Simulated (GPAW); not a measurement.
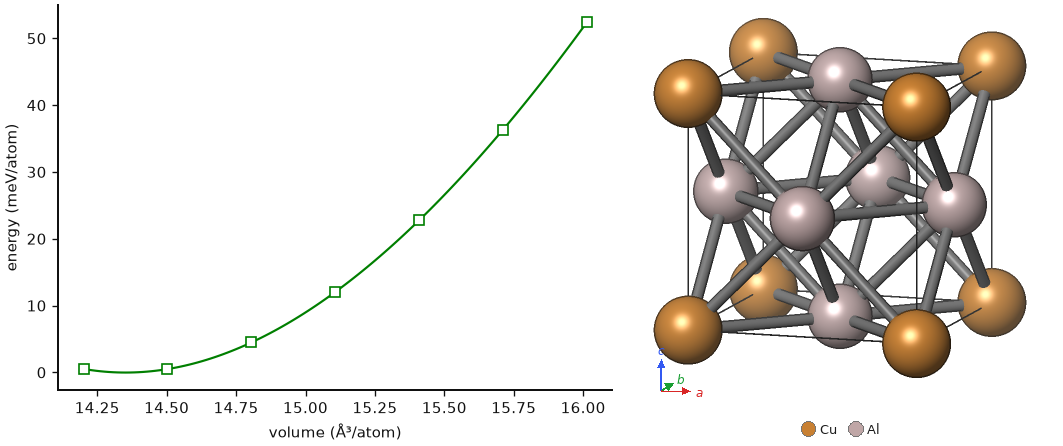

The plot gives the computed energy against volume for Al₃Cu, space group Pm-3m (No. 221). The conventional cell is drawn beside the plot.

Cell as given: a = 3.924 Å, b = 3.924 Å, c = 3.924 Å, α = 90.00°, β = 90.00°, γ = 90.00°; 4 atoms.

Calculation (GPAW 26.7.0): PAW DFT in plane waves, on a grid or in atomic orbitals, no spin polarisation; energies at scaled volumes of the given cell, shape and fractions fixed, counted from the fit's minimum, third-order Birch-Murnaghan fit. Level: LDA.

- k mesh: 7×7×7
- occupations: Fermi–Dirac
- smearing width: 0.05 eV
- potentials: GPAW PAW data sets (gpaw data 1.2.1)
- wave cutoff: 600 eV
- program settings: basis pw

Give the fitted equation-of-state parameters.

Answer. A third-order Birch–Murnaghan fit gives V0 = 14.35 Å³/atom, B0 = 107 GPa and B′ = 4.5.

The computed values:

| volume (Å³/atom) | energy (meV/atom) |
| --- | --- |
| 14.20 | 0.54 |
| 14.50 | 0.52 |
| 14.80 | 4.50 |
| 15.11 | 12.04 |
| 15.41 | 22.77 |
| 15.71 | 36.33 |
| 16.01 | 52.40 |

Time and hardware: the LDA equation of state behind this (4 atoms in its input) took 4.8 min (wall time) on one thread of Intel Xeon at 2.5 GHz (Skylake/Cascade Lake). The host was shared, so the time is rough.
